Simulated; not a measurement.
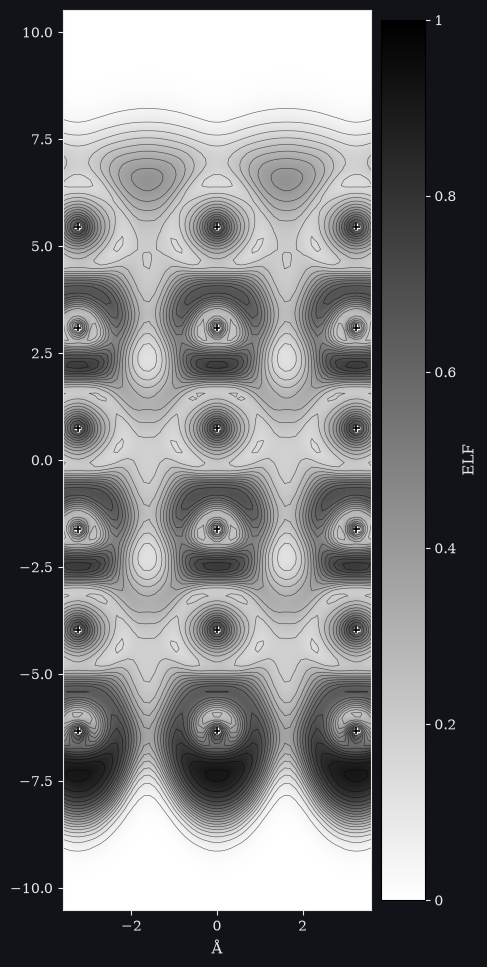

The electron localisation function on a plane through atoms (crosses mark nuclei in the plane).

The calculation used DFT PBE, scalar-relativistic, plane waves, PAW.

Candidates:
A. SiO$_{2}$, a = 4.70 Å, b = 4.70 Å, c = 5.81 Å, α = 90.00°, β = 90.00°, γ = 120.00°. Space group P6₂22; changed on purpose from its base cell (strain -0.080 along x and y, +0.040 along z, atoms carried along); not relaxed (largest force 1.2 eV/Å); computed pressure about 27 GPa in this cell.
B. SiNi (slab), a = 3.06 Å, b = 3.26 Å, c = 27.65 Å, α = 90.00°, β = 90.00°, γ = 90.00°. Not relaxed (largest force 0.4 eV/Å); computed without spin polarisation.
C. Mo$_{2}$N (slab), a = 4.25 Å, b = 4.25 Å, c = 21.19 Å, α = 90.00°, β = 90.00°, γ = 90.00°. Relaxed with some atoms or directions held in place (force components of up to 1.6 eV/Å remain); computed without spin polarisation.

Which candidate gave the map?

Answer. Candidate B: SiNi on the (100) plane of the calculation cell, a cut from vacuum to vacuum, which holds Si and Ni. Si–Ni (2.36 Å): the ELF peaks at about 0.65 in the valence shell of Si, 0.9 Å from its nucleus, and is about 0.45 at the midpoint.

Wall time of the runs: PBE single point (2 runs, 9 to 12 atoms), 3 to 52 s each on 2 threads of Intel Xeon at 2.6 GHz (Ice Lake); PBE relaxation (9 atoms), 1.9 min on 2 threads of Arm Neoverse V2. This isn't a like-for-like benchmark. The hosts were shared, and the program was a development build.
